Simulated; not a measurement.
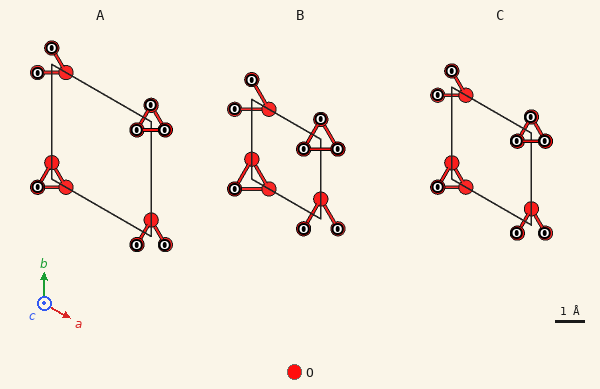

3 geometries from one relaxation of crystalline O (a generated structure, set up in P3_121) (coarse preliminary run), in shuffled order. The picture is a ball-and-stick view of the cell of the calculation, seen along the c axis.

Case: Se → O on all its sites, cell and atoms relaxed.

Method: DFT PBEsol, scalar-relativistic, plane waves, PAW. Settings: plane-wave cutoff 420 eV; k-point mesh 12 × 12 × 6; occupations gaussian; smearing width 0.1 eV; no spin polarisation; cell and atoms relaxed; force threshold 0.05 eV/Å; at most 60 steps.

Put them in the order of the run, from the start to the converged end.

Answer. B, C, A. They are steps 0, 8, 24, at +2.582 eV per cell of the calculation, +0.323 eV per cell of the calculation relative to the last. The energy falls by 2.582 eV per cell of the calculation in 17 accepted moves (24 points after the start). Largest force component: 3.6 eV/Å at the start, 0.0018 eV/Å at the end. The pressure goes from −7.04 to 0.25 GPa. The line search rejected the trial step at point 5 of the run, counted from 0. At 6 points the geometry stayed and the basis and grid were re-selected for the new cell (energy shift of 0.236 eV per cell of the calculation at most each time). The largest moves relative to the cell, 0.42 Å, are those of O atoms. The drawn cell changes as follows: a = b 2.784 → 4.010 Å (+44.0 %), c 3.526 → 3.054 Å (−13.4 %); the volume changes by +79.7 %. Among the contacts that change: O–O 1.679 → 1.421 Å. Bond angles that change, for instance: O–O–O 103.6° → 105.6°. The space group stays P3_121 (No. 152).

Timing: the PBEsol cell relaxation behind this (3 atoms in its input) needed 1.8 min on one thread of Arm Neoverse V1, with a peak memory of 0.34 GiB. Command: `dft run input.yaml --threads 1 --pin off --max-ram 2560MiB --backend cpu --events-out ev --progress --plain --runs-dir out`. The host was shared, so the time is rough. The program was a development build.
